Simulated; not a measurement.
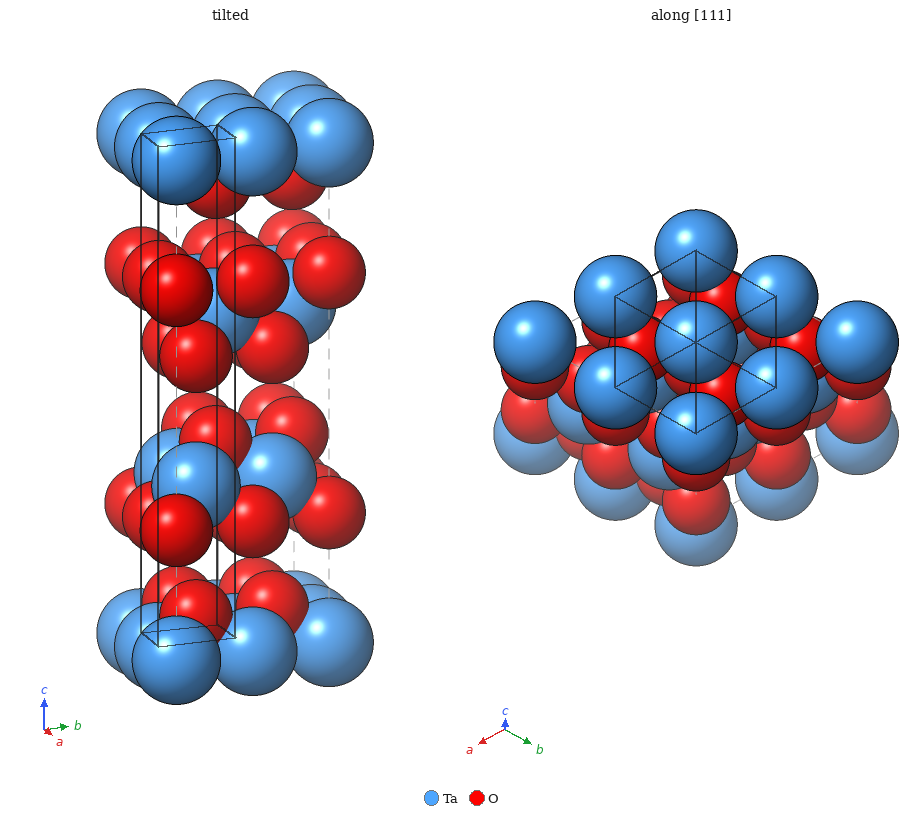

A space-filling rendering, viewed slightly off an axis and along [111]. Solid lines give the conventional unit cell, repeated here 2×2×1 times. Cell: a = 3.010 Å, b = 3.010 Å, c = 15.207 Å, α = 90.00°, β = 90.00°, γ = 120.00°.

- Its composition is TaO$_{2}$.
- Its lattice is rhombohedral (trigonal R), its space group R-3m (No. 166).
- In the cell are 3 Ta, 6 O, which makes 3 formula units.
- Each Ta atom is coordinated by six Ta and six O (about 3.0 Å to Ta, 2.1 Å to O). The coordination shell of O holds three Ta in a trigonal pyramidal arrangement at about 2.1 Å.

The structure was taken from a structure listed in the Materials Project, with elements exchanged, so it need not be a known form of the compound. A relaxation with DFT PBEsol, scalar-relativistic, plane waves, PAW gave the geometry drawn.

The PBEsol cell relaxation behind this (3 atoms in its input) took 97 s (wall time) on one thread (processor not recorded). The program was a development build.
